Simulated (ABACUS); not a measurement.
## Electronic-structure run of Cr (part 2 of 2)

Continued. System: Cr (Im-3m, 1 atom in the cell). Method: Kohn-Sham DFT of a periodic cell, TPSS, SG15 ONCV 1.2 PBE, spin-polarised (ABACUS 3.10.1); cutoff 1496.63 eV, 8×8×8 k-mesh, fermi-dirac of 0.05 eV, collinear spins. The structure derives from a Materials Project entry.

Geometry of the input (Å; fractional positions):
```
-1.4844  1.4844  1.4844
1.4844  -1.4844  1.4844
1.4844  1.4844  -1.4844
Cr 0.0000  0.0000  0.0000
```

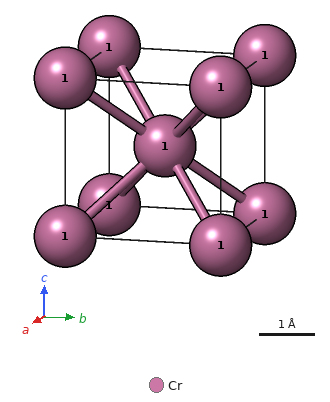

*The input geometry (ball-and-stick view of the cell 2 times as large as that of the calculation, set on its symmetry axes, seen slightly off an axis; atoms are numbered from 1 in the order of the input).*

Log, continued
```
 PARALLEL PW FOR WAVE FUNCTIONS
     PROC   COLUMNS(POT)             PW
        1             70            726
        2             69            724
        3             69            724
        4             69            725
 --------------- sum -------------------
        4            277           2899

 SETUP NONLOCAL PSEUDOPOTENTIALS IN PLANE WAVE BASIS
 Cr non-local projectors:
 projector 1 L=0
 projector 2 L=0
 projector 3 L=1
 projector 4 L=1
 projector 5 L=2
 projector 6 L=2
      TOTAL NUMBER OF NONLOCAL PROJECTORS = 18

 Init Non-Local PseudoPotential table :
 Init Non-Local-Pseudopotential done.

                                     npwx = 454

 -------------------------------------------
 SELF-CONSISTENT
 -------------------------------------------
                                 init_chg = atomic

 PW ALGORITHM --------------- ION=   1  ELEC=   1--------------------------------
          total magnetism (Bohr mag/cell) = 1.40998
       absolute magnetism (Bohr mag/cell) = 1.40998
                        nelec for spin up = 7.70499
                      nelec for spin down = 6.29501

 Density error is 0.173016692339
                          Error Threshold = 0.01
----------------------------------------------------------
     Energy           Rydberg                 eV
----------------------------------------------------------
 E_KohnSham     -167.3182798679      -2276.4819857623
 E_Harris       -169.9962191359      -2312.9172187054
 E_Fermi        1.3566750664         18.4585112371
----------------------------------------------------------

 PW ALGORITHM --------------- ION=   1  ELEC=   2--------------------------------
          total magnetism (Bohr mag/cell) = 0.351055232277
       absolute magnetism (Bohr mag/cell) = 0.430471507166
                        nelec for spin up = 7.17552761614
                      nelec for spin down = 6.82447238386

 Density error is 0.0196831957987
                          Error Threshold = 0.00123583351671
----------------------------------------------------------
     Energy           Rydberg                 eV
----------------------------------------------------------
 E_KohnSham     -167.4247783981      -2277.9309726009
 E_Harris       -168.1784922667      -2288.1857758757
 E_Fermi        1.3042651565         17.7454378311
----------------------------------------------------------

 PW ALGORITHM --------------- ION=   1  ELEC=   3--------------------------------
          total magnetism (Bohr mag/cell) = 0.134887106138
       absolute magnetism (Bohr mag/cell) = 0.184730150328
                        nelec for spin up = 7.06744355307
                      nelec for spin down = 6.93255644693

 Density error is 0.00366847614641
                          Error Threshold = 0.000140594255705
----------------------------------------------------------
     Energy           Rydberg                 eV
----------------------------------------------------------
 E_KohnSham     -167.4466327003      -2278.2283156375
 E_Harris       -167.3931166849      -2277.5001928940
 E_Fermi        1.2830850405         17.4572675693
----------------------------------------------------------

 PW ALGORITHM --------------- ION=   1  ELEC=   4--------------------------------
          total magnetism (Bohr mag/cell) = 0.0209384895713
       absolute magnetism (Bohr mag/cell) = 0.0625046877795
                        nelec for spin up = 7.01046924479
                      nelec for spin down = 6.98953075521

 Density error is 0.00123142920444
                          Error Threshold = 2.62034010458e-05
----------------------------------------------------------
     Energy           Rydberg                 eV
----------------------------------------------------------
 E_KohnSham     -167.4587069383      -2278.3925940734
 E_Harris       -167.3638705227      -2277.1022784434
 E_Fermi        1.2802114119         17.4181698470
----------------------------------------------------------

 PW ALGORITHM --------------- ION=   1  ELEC=   5--------------------------------
          total magnetism (Bohr mag/cell) = -0.00760776319593
       absolute magnetism (Bohr mag/cell) = 0.0301878277282
                        nelec for spin up = 6.9961961184
                      nelec for spin down = 7.0038038816

 Density error is 0.000475432582515
                          Error Threshold = 8.79592288887e-06
----------------------------------------------------------
     Energy           Rydberg                 eV
----------------------------------------------------------
 E_KohnSham     -167.4599927513      -2278.4100884565
 E_Harris       -167.6065630624      -2280.4042798444
 E_Fermi        1.2880169615         17.5243697976
----------------------------------------------------------

 PW ALGORITHM --------------- ION=   1  ELEC=   6--------------------------------
          total magnetism (Bohr mag/cell) = -0.00348176634025
       absolute magnetism (Bohr mag/cell) = 0.0187439220818
                        nelec for spin up = 6.99825911683
                      nelec for spin down = 7.00174088317

 Density error is 0.000113559203512
                          Error Threshold = 3.39594701797e-06
----------------------------------------------------------
     Energy           Rydberg                 eV
----------------------------------------------------------
 E_KohnSham     -167.4600570172      -2278.4109628392
 E_Harris       -167.5409410929      -2279.5114471463
 E_Fermi        1.2858976780         17.4955354660
----------------------------------------------------------

 PW ALGORITHM --------------- ION=   1  ELEC=   7--------------------------------
          total magnetism (Bohr mag/cell) = -0.000299398286086
       absolute magnetism (Bohr mag/cell) = 0.00243981197592
                        nelec for spin up = 6.99985030086
                      nelec for spin down = 7.00014969914

 Density error is 5.51153252752e-06
                          Error Threshold = 8.11137167942e-07
----------------------------------------------------------
     Energy           Rydberg                 eV
----------------------------------------------------------
 E_KohnSham     -167.4601373702      -2278.4120560975
 E_Harris       -167.4411685169      -2278.1539716076
 E_Fermi        1.2828269884         17.4537565909
----------------------------------------------------------

 PW ALGORITHM --------------- ION=   1  ELEC=   8--------------------------------
          total magnetism (Bohr mag/cell) = -0.000279792113952
       absolute magnetism (Bohr mag/cell) = 0.00242712408128
                        nelec for spin up = 6.99986010394
                      nelec for spin down = 7.00013989606

 Density error is 7.11570038515e-07
                          Error Threshold = 3.93680894823e-08
----------------------------------------------------------
     Energy           Rydberg                 eV
----------------------------------------------------------
 E_KohnSham     -167.4601522728      -2278.4122588571
 E_Harris       -167.4674511115      -2278.5115646523
 E_Fermi        1.2833807289         17.4612906159
----------------------------------------------------------

 PW ALGORITHM --------------- ION=   1  ELEC=   9--------------------------------
          total magnetism (Bohr mag/cell) = -0.000263139336869
       absolute magnetism (Bohr mag/cell) = 0.00112205335928
                        nelec for spin up = 6.99986843033
                      nelec for spin down = 7.00013156967

 Density error is 1.10930710399e-07
                          Error Threshold = 5.08264313225e-09
----------------------------------------------------------
     Energy           Rydberg                 eV
----------------------------------------------------------
 E_KohnSham     -167.4601543186      -2278.4122866927
 E_Harris       -167.4612012007      -2278.4265302538
 E_Fermi        1.2831354868         17.4579539271
----------------------------------------------------------

 PW ALGORITHM --------------- ION=   1  ELEC=  10--------------------------------
          total magnetism (Bohr mag/cell) = 3.35347325162e-05
       absolute magnetism (Bohr mag/cell) = 0.000300093666054
                        nelec for spin up = 7.00001676737
                      nelec for spin down = 6.99998323263

 Density error is 4.26328237515e-08
                          Error Threshold = 7.92362217136e-10
----------------------------------------------------------
     Energy           Rydberg                 eV
----------------------------------------------------------
 E_KohnSham     -167.4601546925      -2278.4122917796
 E_Harris       -167.4590872105      -2278.3977679413
 E_Fermi        1.2830588745         17.4569115631
----------------------------------------------------------

 PW ALGORITHM --------------- ION=   1  ELEC=  11--------------------------------
          total magnetism (Bohr mag/cell) = 9.64289740984e-06
       absolute magnetism (Bohr mag/cell) = 0.000107926998812
                        nelec for spin up = 7.00000482145
                      nelec for spin down = 6.99999517855

 Density error is 6.47985323624e-09
                          Error Threshold = 3.04520169653e-10
----------------------------------------------------------
     Energy           Rydberg                 eV
----------------------------------------------------------
 E_KohnSham     -167.4601547684      -2278.4122928118
 E_KS(sigma->0) -167.4600988451      -2278.4115319368
 E_Harris       -167.4599563068      -2278.4095926038
 E_band         -12.7944941259       -174.0780231400
 E_one_elec     -54.9923321317       -748.2090632993
 E_Hartree      33.5056367122        455.8675744041
 E_xc           -18.8364399495       -256.2829133484
 E_Ewald        -127.1369075529      -1729.7863688182
 E_entropy(-TS) -0.0001118465        -0.0015217500
 E_descf        0.0000000000         0.0000000000
 E_exx          0.0000000000         0.0000000000
 E_Fermi        1.2830768444         17.4571560558
----------------------------------------------------------

 charge density convergence is achieved
 final etot is -2278.4122928 eV
 EFERMI = 17.457156056 eV
The vacuum level is 16.550431274 eV

 STATE ENERGY(eV) AND OCCUPATIONS    NSPIN == 2
SPIN UP :
 1/29 kpoint (Cartesian) = 0.0000 0.0000 0.0000 (427 pws)
       1       -55.0321     0.00195312
       2       -25.8032     0.00195312
       3       -25.8032     0.00195312
       4       -25.8032     0.00195312
       5        10.0928     0.00195312
       6        16.7724     0.00195312
       7        16.7724     0.00195312
       8        16.7724     0.00195312
       9        18.6652    6.27209e-14
      10        18.6652    6.27209e-14
      11        39.0926        0.00000
      12        39.0926        0.00000
      13        39.0926        0.00000
      14        44.8261        0.00000
      15        44.8261        0.00000
      16        48.1153        0.00000
      17        48.1153        0.00000
      18        48.1153        0.00000
      19        49.3598        0.00000

 2/29 kpoint (Cartesian) = 0.042103 -0.042103 0.0000 (419 pws)
       1       -55.0140      0.0234375
       2       -25.8949      0.0234375
       3       -25.8326      0.0234375
       4       -25.8035      0.0234375
       5        10.6932      0.0234375
       6        16.5606      0.0234375
       7        16.7185      0.0234375
       8        17.1616      0.0233741
       9        18.4643    4.18500e-11
      10        18.6843    5.14625e-13
      11        37.0664        0.00000
      12        38.5263        0.00000
      13        39.2537        0.00000
      14        43.9870        0.00000
      15        44.6090        0.00000
      16        45.0354        0.00000
      17        46.6932        0.00000
      18        49.1381        0.00000
      19        52.2382        0.00000

 3/29 kpoint (Cartesian) = 0.084206 -0.084206 0.0000 (425 pws)
       1       -54.9702      0.0234375
       2       -26.1128      0.0234375
       3       -25.9029      0.0234375
       4       -25.8042      0.0234375
       5        12.2280      0.0234375
       6        16.0782      0.0234375
       7        16.4925      0.0234375
       8        18.1888    1.03550e-08
       9        18.3543    3.78266e-10
      10        18.7600    1.13184e-13
      11        32.8476        0.00000
      12        36.4622        0.00000
      13        39.5504        0.00000
      14        40.8693        0.00000
      15        43.4742        0.00000
      16        45.4338        0.00000
      17        48.5445        0.00000
      18        52.2170        0.00000
      19        56.7618        0.00000

 4/29 kpoint (Cartesian) = 0.12631 -0.12631 0.0000 (427 pws)
       1       -54.9260      0.0234375
       2       -26.3261      0.0234375
       3       -25.9725      0.0234375
       4       -25.8049      0.0234375
       5        13.4846      0.0234375
       6        15.6309      0.0234375
       7        17.1003      0.0234189
       8        18.5411    9.01382e-12
       9        18.8817    9.92131e-15
      10        19.3867    4.07354e-19
      11        28.4287        0.00000
      12        34.5140        0.00000
      13        37.9938        0.00000
      14        39.7566        0.00000
      15        43.2781        0.00000
      16        48.4469        0.00000
      17        48.9540        0.00000
      18        57.1556        0.00000
      19        59.1618        0.00000

 5/29 kpoint (Cartesian) = 0.16841 0.16841 0.33683 (448 pws)
       1       -54.9077      0.0117188
       2       -26.4131      0.0117188
       3       -26.0012      0.0117188
       4       -25.8053      0.0117188
       5        13.6596      0.0117188
       6        15.4545      0.0117188
       7        18.3238    3.48077e-10
       8        18.6070    1.20672e-12
       9        18.9472    1.33778e-15
      10        19.9557    2.32885e-24
      11        26.1159    7.24632e-78
      12        33.7708        0.00000
      13        36.8579        0.00000
      14        39.8238        0.00000
      15        43.4269        0.00000
      16        48.0045        0.00000
      17        52.5835        0.00000
      18        55.1025        0.00000
      19        60.9282        0.00000

 6/29 kpoint (Cartesian) = 0.084206 -0.042103 -0.042103 (428 pws)
       1       -54.9831      0.0468750
       2       -26.0441      0.0468750
       3       -25.8668      0.0468750
       4       -25.8251      0.0468750
       5        11.7865      0.0468750
       6        16.3149      0.0468750
       7        16.3755      0.0468750
       8        17.9604    1.99625e-06
       9        18.2375    7.82206e-09
      10        18.8057    9.07731e-14
      11        34.8485        0.00000
      12        35.9117        0.00000
      13        40.0322        0.00000
      14        40.6223        0.00000
      15        44.0021        0.00000
      16        46.3709        0.00000
      17        49.3582        0.00000
      18        49.3734        0.00000
      19        53.7153        0.00000

[... levels at 52 further k points ...]

------------------------------------------------------------------------------------------
 TOTAL-FORCE (eV/Angstrom)
------------------------------------------------------------------------------------------
                       Cr1         0.0000000000         0.0000000000         0.0000000000
------------------------------------------------------------------------------------------

----------------------------------------------------------------
 TOTAL-STRESS (KBAR)
----------------------------------------------------------------
      -281.2041338845         0.0000000000         0.0000000000
         0.0000000000      -281.2041338845        -0.0000000000
        -0.0000000000        -0.0000000000      -281.2041338845
----------------------------------------------------------------
 TOTAL-PRESSURE: -281.204134 KBAR

 --------------------------------------------
 !FINAL_ETOT_IS -2278.4122928117658375 eV
 --------------------------------------------
```

Results in brief

- outcome: converged
- space group (tolerance 0.01 Å): Im-3m (229)
- electrons treated: 14
- free energy: −2278.4123 eV
- Fermi energy of the self-consistent step: 17.457 eV
- gap on the k-point mesh: none (metallic)
- net moment of the cell: 0.00 μB
- integrated absolute moment: 0.00 μB
- pressure: −28.12 GPa
- largest force (length of the vector): under 0.001 eV/Å

Notes

The cell is under a tension of 28 GPa at this level, so it is not at its volume of zero pressure.

Hardware: 4 MPI ranks of Intel Xeon Platinum 8488C (Sapphire Rapids). The host was shared with other jobs.
